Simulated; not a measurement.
Convergence test: the smearing width is varied and all else is held.
- system: Al$_{3}$Cu (P4/mmm, 4 atoms in the cell)
- method: DFT PBEsol, scalar-relativistic, plane waves, PAW; cutoff 420 eV, 8×8×3 k-mesh, Gaussian smearing
ΔE is the free energy less its value at the smallest setting, 0.01 eV.
Dashed lines or grey bands mark the tolerance: 1 meV/atom and 0.005 eV/Å.
The atoms sit off their equilibrium sites.
Values: 0.4 eV, 0.2 eV, 0.1 eV, 0.05 eV and 0.01 eV.

How do the results converge (to 1 meV/atom and 0.005 eV/Å)?

The free energy is within 1 meV/atom of the smallest setting's value from 0.05 eV down. It is off by −20 meV/atom at 0.4 eV, −6.5 meV/atom at 0.2 eV and −2.2 meV/atom at 0.1 eV. The largest force at the last setting but one, 0.05 eV, is still more than 0.005 eV/Å from the smallest setting's value, so the scan doesn't show it converged. It is 0.157 eV/Å at 0.4 eV, 0.202 eV/Å at 0.1 eV, 0.228 eV/Å at 0.05 eV and 0.217 eV/Å at 0.01 eV. The free energy falls with the width because it holds the −TS term of the fractional occupations.

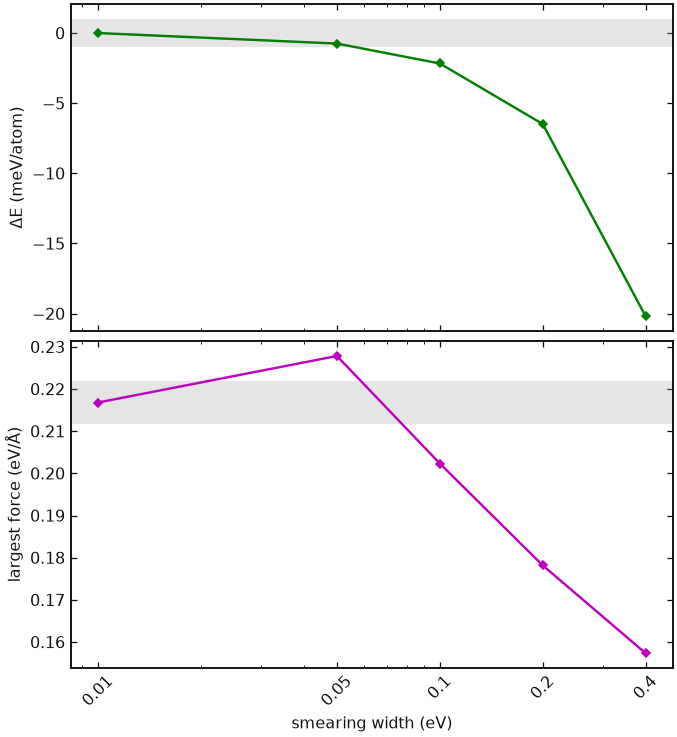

Timing: 5 timed runs behind this (PBEsol single point; inputs of 4 atoms) needed 3 to 4 s of wall time each (median 3.9 s), on one thread of Intel Xeon Platinum 8259CL (Skylake/Cascade Lake). The hosts were shared, and the program was a development build.
